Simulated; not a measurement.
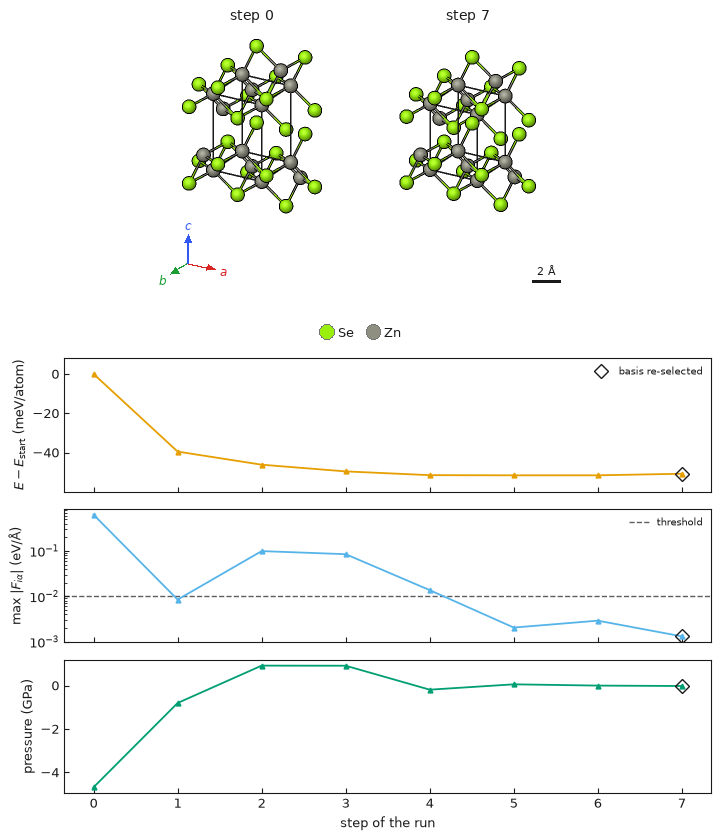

First and last geometry of a relaxation of a crystal of ZnSe (set up in P4/nmm), with the history of the run. Style: ball-and-stick. Shown: the cell of the calculation, from a free direction.

The run lets cell and atoms move.

These are results of Kohn-Sham DFT of a periodic cell, LDA, built-in PAW, not measurements.

Input file:
```yaml
crystal:
  lattice:
    - [4.107702, 0.0, 0.0]
    - [0.0, 4.107702, 0.0]
    - [0.0, 0.0, 6.07035]
  atoms:
    - { symbol: Se, position: [0.5, 0.0, 0.75372] }
    - { symbol: Se, position: [0.0, 0.5, 0.24628] }
    - { symbol: Zn, position: [0.5, 0.5, 0.0] }
    - { symbol: Zn, position: [0.0, 0.0, 0.0] }
hamiltonian:
  xc: lda
  pseudopotentials: { kind: paw }
kpoints:
  mp_grid: { grid: [5, 5, 4] }
scf:
  occupations: { method: fermi_dirac, width: 0.05 }
output:
  forces: true
  stress: true
  eigenvalues: true
relax:
  f_tol: 0.01
  max_steps: 40
  cell: { stress_tol: 0.05 }
```

Launched with:
```bash
dft run input.yaml --threads 2 --pin off --max-ram 5632MiB --backend cpu --events-out ev --progress --plain --runs-dir out
```

**Did the run converge, and what did it change?**

It converged. After 6 accepted moves (7 points after the start) the energy has fallen by 50.8 meV per atom. The largest force component goes from 0.63 to 0.0013 eV/Å. The pressure goes from −4.68 to −0.02 GPa. At 1 point the geometry stayed and the basis and grid were re-selected for the new cell (energy shift of 0.8 meV per atom at most each time). The largest moves relative to the cell, 0.18 Å, are those of Se atoms. Zn stays in place. The volume changes by −18.7 %, with a = b 4.108 → 3.990 Å (−2.9 %), c 6.070 → 5.232 Å (−13.8 %). Among the contacts that change: Se–Zn 2.540 → 2.476 Å. The space group stays P4/nmm (No. 129). The run took 16 s on 2 threads of Arm Neoverse V2, with other jobs on the host, peak memory 0.4 GiB.

Limits of the set-up: without a dispersion correction the spacing of layers or molecules that only dispersion holds together is unreliable.
